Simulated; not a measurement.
## Run report: FeO, single-point calculation (part 1 of 2)

FeO (Fm-3m, 4 atoms in the cell), computed with DFT PBEsol+U, scalar-relativistic, plane waves, PAW, Ueff = 7 eV on Fe atom 1 d; Ueff = 7 eV on Fe atom 3 d, spin-polarised.

The structure derives from an entry of the Crystallography Open Database. It belongs to a series of runs on one base structure; here: antiferromagnetic start, free. Figures and captions count atoms from 1; the log counts them from 0 in places.

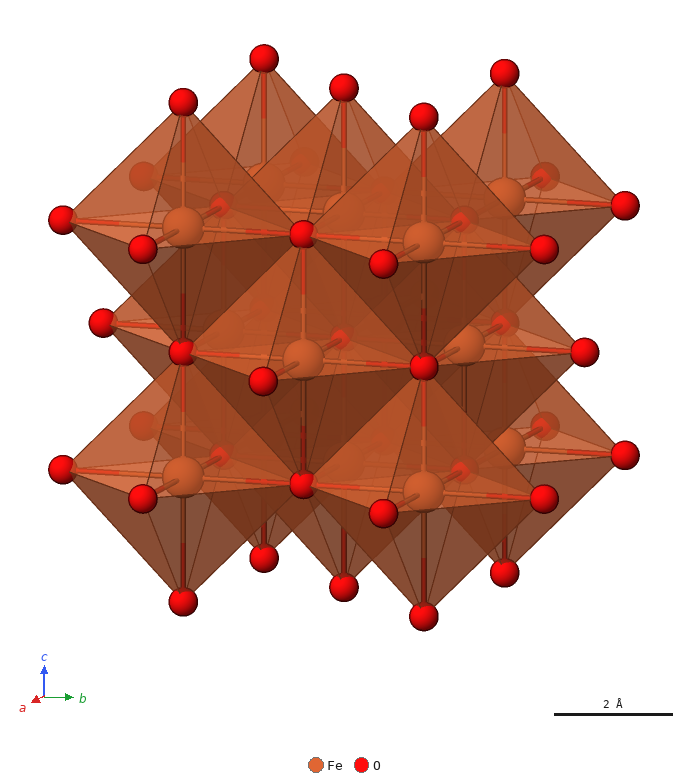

Fig. 1: The input geometry (polyhedral view of the cell 2 times as large as that of the calculation, set on its symmetry axes, seen slightly off an axis; polyhedra are completed across the faces of the cell).

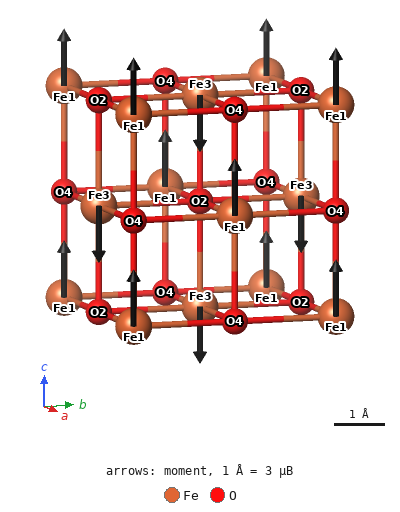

Fig. 2: Magnetic moments of the sites as black arrows (ball-and-stick view of the cell 2 times as large as that of the calculation, set on its symmetry axes, seen slightly off an axis; atoms are numbered from 1 in the order of the input); small moments hardly show. The run is collinear, so the axis drawn is arbitrary. Site moments: Fe1 (3.50 μB); Fe3 (−3.50 μB). They are counted near the atoms and needn't add up to the moment of the cell.

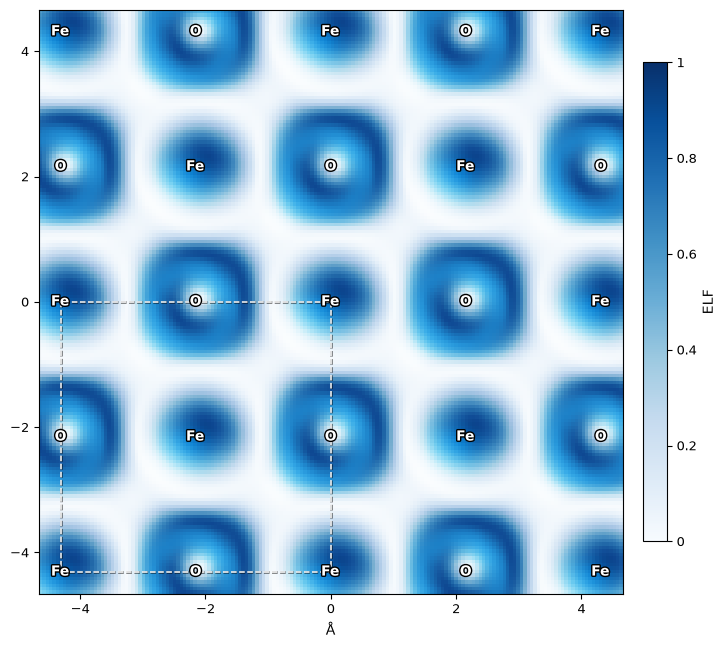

Fig. 3: Electron localisation function on the (11̄0) plane of the conventional cell of the magnetic structure. The plane passes through Fe and O nuclei. Fe–O (2.16 Å): the ELF is about 0.15 at the midpoint. The strong features right at Fe lie inside the PAW spheres (semicore, d or f shells) and say nothing about bonding. The plotted fields are those of the smooth pseudo-waves, so they aren't physical inside the PAW spheres.

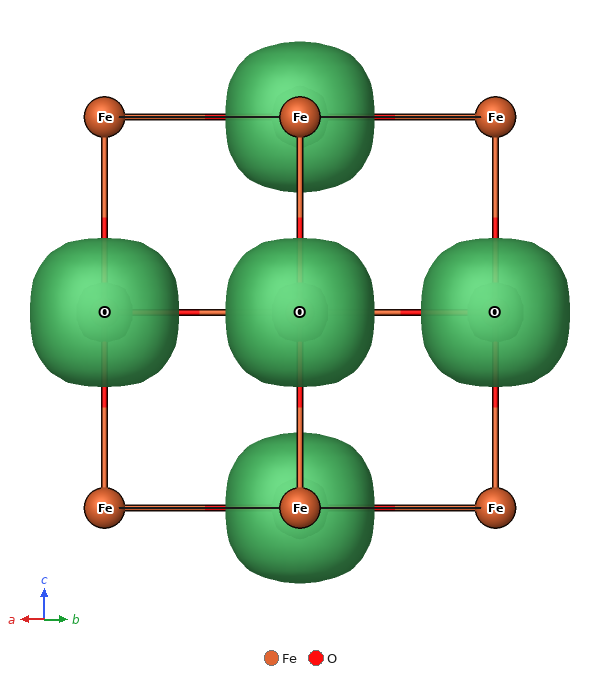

Fig. 4: Isosurface of the ELF at 0.65 (green), seen along [110]. Core shells and regions of very low density are left out. Sticks mark near contacts. The outline is the cell set on symmetry axes of the magnetic structure. Profiles from the grid: Fe–O (2.16 Å): the ELF is about 0.15 at the midpoint.

These pictures come from the run below.

## Input file
```yaml
crystal:
  lattice:
    - [0.0, 2.15540016, 2.15540016]
    - [4.31080032, 2.15540016, 2.15540016]
    - [4.31080032, 4.31080032, 0.0]
  atoms:
    - { symbol: Fe, position: [0.0, 0.0, 0.0], spin: 4.0 }
    - { symbol: O, position: [0.5, 0.5, 0.0] }
    - { symbol: Fe, position: [0.0, 0.0, 0.5], spin: -4.0 }
    - { symbol: O, position: [0.5, 0.5, 0.5] }
basis:
  ecutwfc: 420
  ecutrho_ratio: 4
kpoints:
  mp_grid: { grid: [8, 8, 8] }
hamiltonian:
  xc: pbesol
  hubbard:
    sites:
      - { site: 0, l: d, u_eff: 7.0, starting_ns: [{ spin: up, occupation_matrix: s0up }, { spin: down, occupation_matrix: s0down }] }
      - { site: 2, l: d, u_eff: 7.0, starting_ns: [{ spin: up, occupation_matrix: s2up }, { spin: down, occupation_matrix: s2down }] }
    occupation_matrices:
      s0up:
        matrix:
          - [0.97, 0.0, 0.0, 0.0, 0.0]
          - [0.0, 0.97, 0.0, 0.0, 0.0]
          - [0.0, 0.0, 0.97, 0.0, 0.0]
          - [0.0, 0.0, 0.0, 0.97, 0.0]
          - [0.0, 0.0, 0.0, 0.0, 0.97]
      s0down:
        matrix:
          - [0.02, 0.0, 0.0, 0.0, 0.0]
          - [0.0, 0.02, 0.0, 0.0, 0.0]
          - [0.0, 0.0, 0.97, 0.0, 0.0]
          - [0.0, 0.0, 0.0, 0.02, 0.0]
          - [0.0, 0.0, 0.0, 0.0, 0.02]
      s2up:
        matrix:
          - [0.02, 0.0, 0.0, 0.0, 0.0]
          - [0.0, 0.02, 0.0, 0.0, 0.0]
          - [0.0, 0.0, 0.97, 0.0, 0.0]
          - [0.0, 0.0, 0.0, 0.02, 0.0]
          - [0.0, 0.0, 0.0, 0.0, 0.02]
      s2down:
        matrix:
          - [0.97, 0.0, 0.0, 0.0, 0.0]
          - [0.0, 0.97, 0.0, 0.0, 0.0]
          - [0.0, 0.0, 0.97, 0.0, 0.0]
          - [0.0, 0.0, 0.0, 0.97, 0.0]
          - [0.0, 0.0, 0.0, 0.0, 0.97]
    ns_hold: { iters: 8 }
scf:
  occupations: { method: gaussian, width: 0.05 }
  lower_state_search: "off"
  max_iter: 150
output:
  forces: true
  stress: true
  eigenvalues: true
  populations: true
  hubbard: { sites: [{ site: 0, l: d }, { site: 2, l: d }] }
  write_density: true
  write_potential: true
  elf: true
  volumetric_format: npy
magnetization:
  spin_polarized: true
```

Run as:
```bash
dft run input.yaml --threads 2 --pin off --max-ram 3072MiB --backend cpu --events-out ev --progress --plain --runs-dir out
```

## Output
```
basis.fft_grid_basis auto: the FFT boxes are laid along the combinations [[1, 0, 0], [-1, 1, 0], [0, -1, 1]] of the cell's own vectors, 3.048, 4.311 and 3.048 Å long. The dense box has 24×30×24 points. Along the cell's own vectors, as sized, it would have 24×36×45, 2.25 times as many. basis.fft_grid_basis: typed keeps the cell's own vectors: state it where this run's energies or levels are differenced outside the engine with another run's, or held beside a run that keeps those vectors. Those combinations have planes normal to reciprocal vector 3, as the cell's own vectors have. Each planar average written beside output.write_density, output.write_potential has a row for each plane of the box: 24. The volumetric files lie along those combinations, not along the cell's own vectors: a cube or XSF file states them, and fields.json those of NumPy files.
Fe: projections on atomic orbitals take those of the free atom [Ne] 3s2 3p6 3d6 4s2, of charge +0.00 (hamiltonian.pseudopotentials.projection_atoms); the dataset's partial waves leave at most 1.1e-6 of an orbital's norm unspanned inside its sphere
O: projections on atomic orbitals take those of the free atom [He] 2s2 2p4, of charge +0.00 (hamiltonian.pseudopotentials.projection_atoms); the dataset's partial waves leave at most 1.9e-8 of an orbital's norm unspanned inside its sphere
Engine: dft, x86_64-unknown-linux-gnu
Pseudopotentials: kind: paw
Pseudopotential: Fe, paw, valence charge 16, recommended cutoff 420 eV (normal), Fe.paw
Pseudopotential: O, paw, valence charge 6, recommended cutoff 420 eV (normal), O.paw
Functional definition: PBEsol
  exchange = pbesol_x
  correlation = pbesol_c
Crystal: 4 atoms, lattice volume = 40.054 Å³
Basis set: ecut = 420 eV, 775 PW (Γ), FFT grids on a1, −a1+a2, −a2+a3, exchange–correlation on 48×60×48 points (8 copies of the dense FFT grid, shifted against one another)
Bands: 32, of which v1, the nominal top of the filled ones, is band 22 counted from 1 (21 counted from 0)
Symmetry: 16 space group operations
Space group: P4/mmm (ITA 123), of the structure as read, at distance tolerance 3.4e-5 Å
Magnetic group: BNS 123.350 (UNI 1010), of the structure as read, at distance tolerance 3.4e-5 Å
k-points: 75 of 512
Non-local potential: Fe, projectors of the file, l = 0: 3, l = 1: 2, l = 2: 3, l = 3: 1
Non-local potential: O, projectors of the file, l = 0: 2, l = 1: 2, l = 2: 1
PAW form: soft (Blöchl's): semilocal exchange-correlation on the pseudo side does not see the compensation charge
PAW frozen core: Fe, regenerated for the run's functional, and the local potential with it (the file was generated under x = pbe(κ = 0.804, μ = 0.2195149727645171), c = pbe(β = 0.06672455060314922))
PAW frozen core: O, regenerated for the run's functional, and the local potential with it (the file was generated under x = pbe(κ = 0.804, μ = 0.2195149727645171), c = pbe(β = 0.06672455060314922))
PAW one-centre angular grid: Fe, 590 points (default); XC on 64 Gauss nodes
PAW one-centre angular grid: O, 110 points (default); XC on 64 Gauss nodes
Initial density: superposition of atomic densities (chi_scale 0.1, normalization cell, long waves kept (reshape's long-wave potential 0.00 eV rms))
Starting moments: Σ|m| = 8 μB on 2 of 4 sites
Starting magnetic order: antiferromagnet; a translation exchanges its spin sublattices: spin-degenerate at every k-point
Initial wavefunctions: pseudopotential atomic-orbital guess
Functional: x = pbesol(κ = 0.804, μ = 0.12345679012345678), c = pbesol(β = 0.046)
```

Timing: the run behind this (4 atoms in its input) needed 3.3 s of wall time on 2 threads of AMD EPYC 9R45 (Zen 5), with a peak memory of 0.51 GiB. The host was shared, and the program was a development build.
